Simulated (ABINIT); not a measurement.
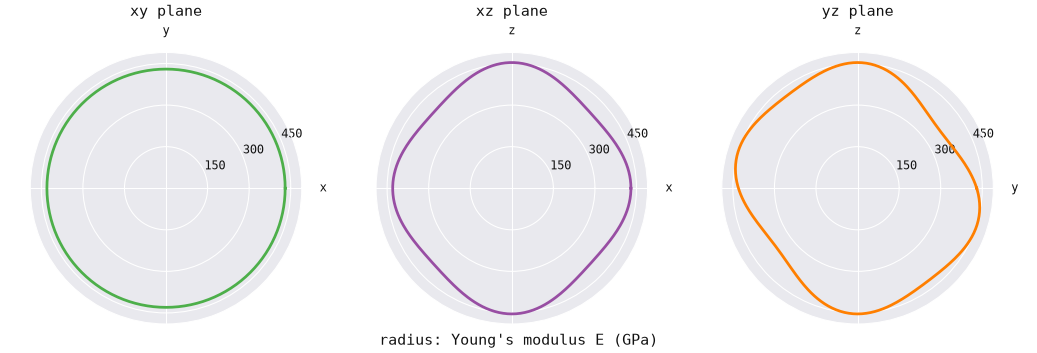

The picture above shows the Young's modulus as a function of direction in the xy, xz and yz planes.

Method: plane-wave DFT, no spin polarisation; elastic constants in Voigt order on the axes of the given cell (ABINIT 10.8.3). Level: LDA.

For which of these solids was it computed?
A. C, Fd-3m (No. 227), 5.5 Å³/atom
B. Al₂O₃, R-3c (No. 167), 8.3 Å³/atom
C. BP, F-43m (No. 216), 11.3 Å³/atom

B, Al₂O₃: E along x, y, z: 430, 430, 454 GPa. The others give: BP, E along x, y, z: 327, 327, 327 GPa; C, E along x, y, z: 1070, 1070, 1070 GPa.

Run times: 3 timed runs behind this (LDA elastic-constant) needed 4.8 to 25 min of wall time each, on 1 to 4 threads or MPI ranks of various Arm Neoverse and Intel Xeon processors. Shared hosts.
